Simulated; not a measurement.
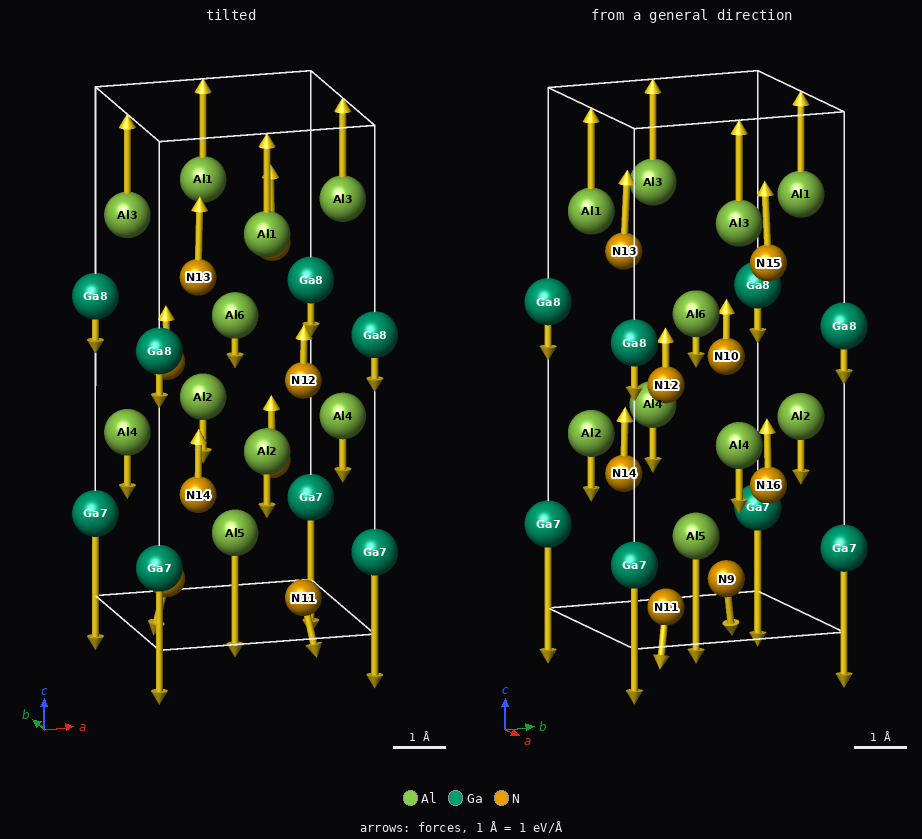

The image is a spheres-only drawing of a crystal, viewed slightly off an axis and from a general direction. The edges of the simulation cell are marked. The arrows are the computed forces on the atoms.

System: Al$_{3}$GaN$_{4}$. Method: DFT r2SCAN, scalar-relativistic, plane waves, PAW; plane-wave cutoff 500 eV, Brillouin-zone sampling on a 5×5×3 mesh, Gaussian smearing of 0.05 eV, no spin polarisation.

Judging by the arrows, is the geometry relaxed?

Answer. No. The atoms still feel forces of up to about 2.3 eV/Å, far above a usual threshold of 0.01 to 0.03 eV/Å.

Provenance: a structure listed in the Materials Project. The crystal was then opened or pressed together across a cut. A calculation with the program used it as input.

The r2SCAN single point behind this (16 atoms in its input) took 40 s of wall time on 2 threads of Arm Neoverse V2, with a peak memory of 0.85 GiB. The host was shared, and the program was a development build.
